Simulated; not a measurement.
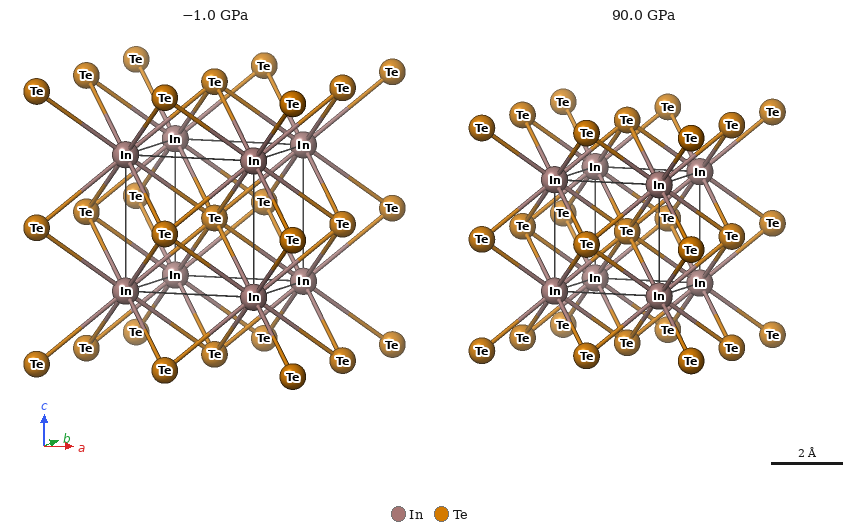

Crystalline InTe (set up in Pm-3m), relaxed (cell and atoms) at several target pressures. The picture shows the first and the last member. The picture is a ball-and-stick view of the cell of the calculation, seen slightly off an axis.

Computed with an electronic-structure code: DFT PBE, scalar-relativistic, plane waves, PAW. Set-up: plane-wave cutoff 420 eV; k-point mesh 12 × 12 × 12 at −1.0 to 50.0, 14 × 14 × 14 at 90.0 GPa; occupations gaussian; smearing width 0.1 eV; no spin polarisation; cell and atoms relaxed; force threshold 0.008 eV/Å.

```tsv
pressure (GPa)	volume (Å³/atom)	a (Å)
−1.0	30.157	3.922
0.0	29.276	3.883
1.0	28.578	3.852
4.0	26.864	3.773
12.0	?	?
25.0	21.360	3.496
50.0	18.730	3.346
90.0	16.433	3.203
```

Estimate the missing row from the others, and compare with the calculation.

Murnaghan's form V = V₀(1 + B′P/B₀)^(−1/B′), with V₀ = 29.276 Å³ from the row at zero pressure, fits the other rows with B₀ = 38.8 GPa and B′ = 4.08 (largest miss 0.073 Å³). At 12.0 GPa it gives 29.276 × (1 + 4.08 × 12.0/38.8)^(−1/4.08) = 23.968 Å³ per atom. The calculation gives 23.917 Å³/atom (a = 3.630 Å). The estimate is 0.051 Å³/atom too high. From the first member to the last: Te–Te 3.922 → 3.203 Å, In–Te 3.396 → 2.774 Å.

The whole series:

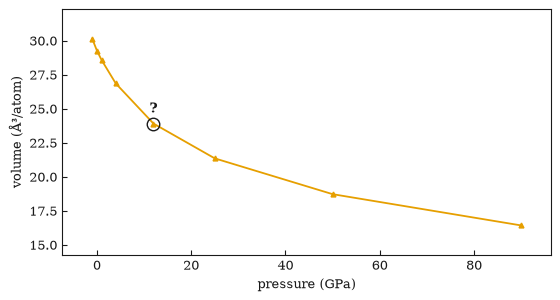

Cost: 8 of the runs behind this (inputs of 2 atoms) needed 14 to 31 s of wall time each (median 23 s), on one thread of Arm Neoverse V2 (where recorded). For example: PBE cell relaxation, 14 s. Some hosts were shared, so the times are rough. The program was a development build.
